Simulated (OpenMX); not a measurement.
## Energy of GaP along an even scaling of the cell

System: GaP (2 atoms in the cell).
Method: Kohn-Sham DFT of a periodic cell, PBE, OpenMX 2013 PBE set, no spin polarisation (OpenMX 3.8.5).

The 7 runs differ only in the geometry, by an even scaling of the cell at fixed fractional positions. The structure derives from an entry of the Crystallography Open Database.

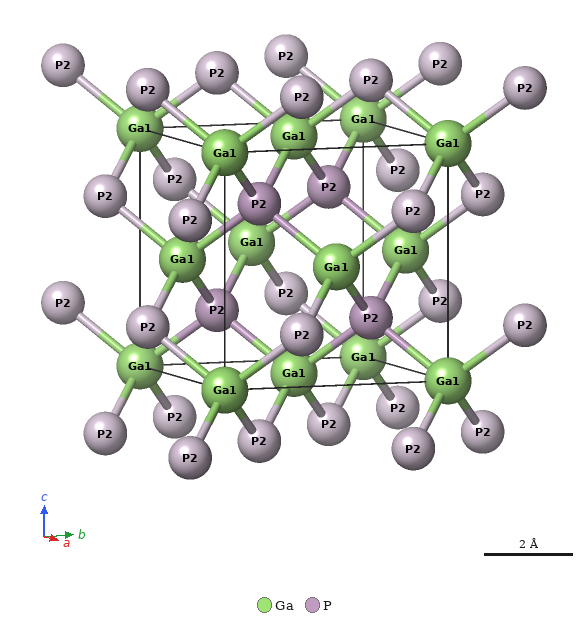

Figure 1. The structure of run 4 (ball-and-stick view of the cell 4 times as large as that of the calculation, set on its symmetry axes, seen slightly off an axis; neighbours outside the cell are drawn fainter; atoms are numbered from 1 in the order of the input). An atom can appear more than once, as a periodic image.

## Input of run 4
```
System.CurrrentDirectory             ./
System.Name                          GaP
DATA.PATH                            ./DFT_DATA13
level.of.stdout                      1
level.of.fileout                     0
Species.Number                       2
<Definition.of.Atomic.Species
  Ga  Ga7.0-s3p2d2           Ga_PBE13
  P   P7.0-s2p2d1f1          P_PBE13
Definition.of.Atomic.Species>

Atoms.Number                         2
Atoms.SpeciesAndCoordinates.Unit     FRAC
<Atoms.SpeciesAndCoordinates
    1  Ga    0.0000000000    0.0000000000    0.0000000000   6.500  6.500
    2  P     0.7500000000    0.7500000000    0.7500000000   2.500  2.500
Atoms.SpeciesAndCoordinates>

Atoms.UnitVectors.Unit               Ang
<Atoms.UnitVectors
     0.0000000000    2.7252500000    2.7252500000
     2.7252500000    0.0000000000    2.7252500000
     2.7252500000    2.7252500000    0.0000000000
Atoms.UnitVectors>

scf.XcType                           GGA-PBE
scf.SpinPolarization                 off
scf.ElectronicTemperature            580.226
scf.energycutoff                     500.0
scf.maxIter                          100
scf.EigenvalueSolver                 band
scf.Kgrid                            9 9 9
scf.Mixing.Type                      rmm-diisk
scf.Init.Mixing.Weight               0.05
scf.Min.Mixing.Weight                0.001
scf.Max.Mixing.Weight                0.3
scf.Mixing.History                   25
scf.Mixing.StartPulay                8
scf.criterion                        1.0e-8
MD.Type                              nomd
```

Command:
```bash
openmx GaP.dat -nt 1 > GaP.std
```

Run 5 has the same physical settings and fractional positions; its lattice vectors (Å) are:
```
   0.000000    2.743299    2.743299
   2.743299    0.000000    2.743299
   2.743299    2.743299    0.000000
```

## Results, with one run withheld

```csv
run,volume per atom (Å³),"free energy per atom, from the lowest run given (meV)",gap on the mesh (eV)
1,19.026,69.43,1.58
2,19.431,45.21,1.62
3,19.836,26.96,1.65
4,20.240,13.53,1.69
5,20.645,?,?
6,21.050,0.66,1.62
7,21.455,0.00,1.46
```

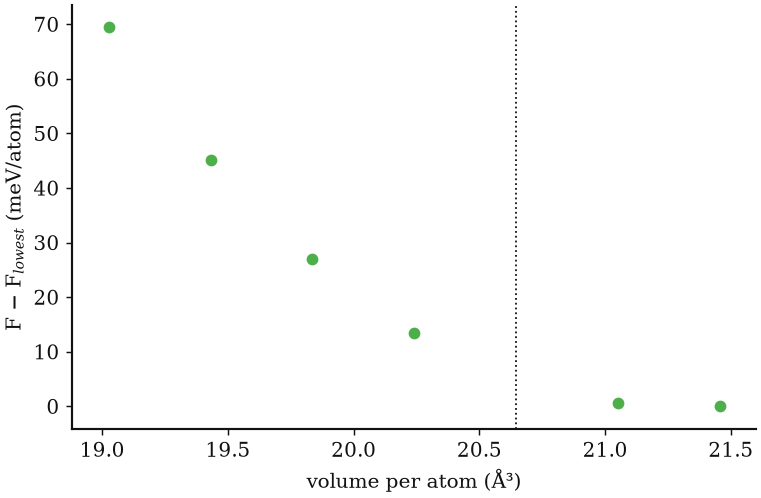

Figure 2. Free energy per atom of the runs given; the dotted line marks run 5.

Estimate the energy of run 5 from the others.

A cubic polynomial in V^(−2/3) (the Birch–Murnaghan form), fitted to the 6 runs given, misses them by at most 0.11 meV per atom. With x = V^(−2/3) − 0.13508 Å⁻², it reads F = 16.371 + 6620.1 x + 6.6664e+05 x² + 9.384e+05 x³ (meV per atom). At run 5 it gives 5.02 meV per atom, and the run itself gives 4.88. The fit has its minimum at 21.319 Å³ per atom, where V d²F/dV² gives 73.7 GPa: the bulk modulus at this level, since symmetry fixes the shape and the positions. The gap on the mesh lies between 1.46 eV (run 7) and 1.69 eV (run 5); run 5 has 1.69 eV. These are gaps of this functional on this mesh, which can miss the band edges; they aren't the measured gap.

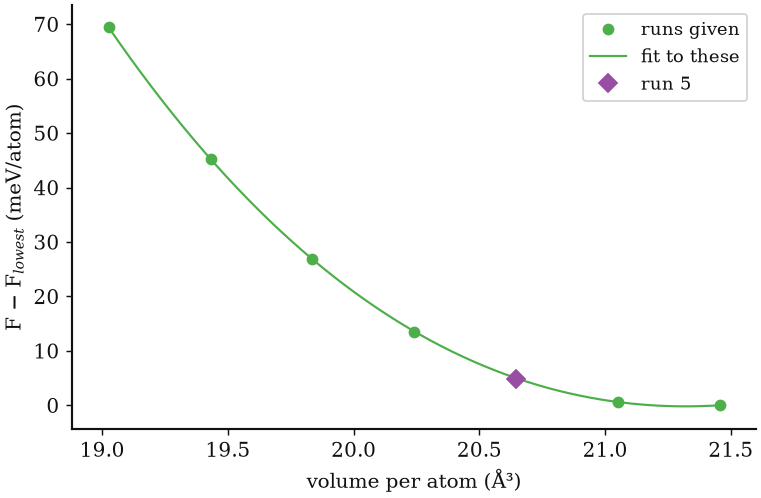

Figure 3. The fit and the withheld run.

## Some lines of the output (run 5)
```
[...]
  Cell_Volume =    278.641448866386 (Bohr^3)
        Total energy (Hartree) at MD = 1
   kloop=0
   kloop=1
   kloop=364
```

Notes: Points of doubt noted for this run: few d functions beyond semicore. With a small basis of atomic orbitals these values can differ much from converged plane-wave results.

Time and hardware: 7 timed runs behind this (PBE single point; inputs of 2 atoms) took 72 to 94 s of wall time each (median 87 s), on one thread of Arm Neoverse V1 or Arm Neoverse V2. The hosts were shared, so the times are rough.
